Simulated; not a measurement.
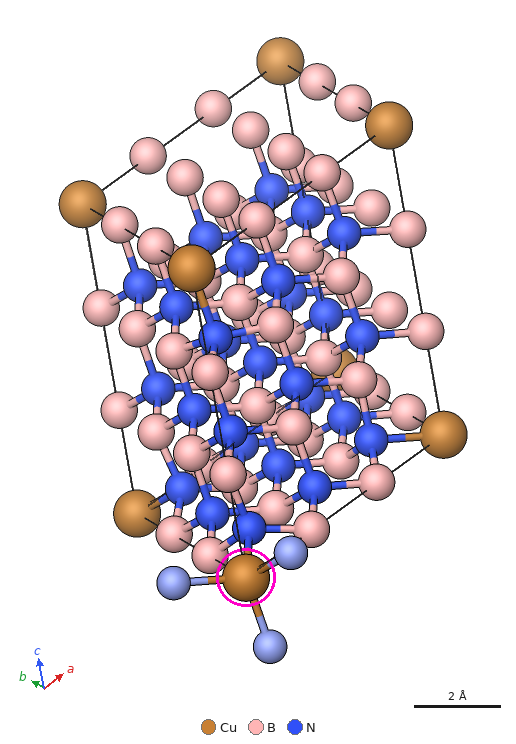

Ball-and-stick representation of a periodic structure, projected slightly off an axis. Thin lines show the simulation cell, with boundary atoms drawn in all their periodic places. The neighbours of the ringed atom that lie outside the box are added in fainter colours.

Bonding distances used: B–N up to 1.80 Å, Cu–N up to 2.64 Å (cut-off distances).

The composition is CuB26N27.

What lies around B?

Each B has four N in a tetrahedral arrangement at about 1.5 to 1.6 Å.

What element is marked by the ring, and how is it coordinated?

It is the only copper atom in the cell, bonded to four N in a tetrahedral arrangement at about 1.8 Å.

Describe the bonded network.

The bonds build a three-dimensional framework.

Origin of the cell: a structure as deposited in the Crystallography Open Database, repeated into a supercell with a point defect put in. The atoms were relaxed in a fixed cell with DFT, PBE, plane-wave PAW, scalar-relativistic.

At this level of theory the cell isn't at rest (compressed, at 12 GPa), so its distances can differ from those at equilibrium, the more so the softer the solid.

The run behind this (54 atoms in its input) took 5.5 min on one thread of Arm Neoverse V1, with a peak memory of 1.2 GiB. The command was `dft run input.yaml --threads 1 --pin off --max-ram 3072MiB --backend cpu --events-out ev --progress --plain --runs-dir out`. The host was shared, and the program was a development build.
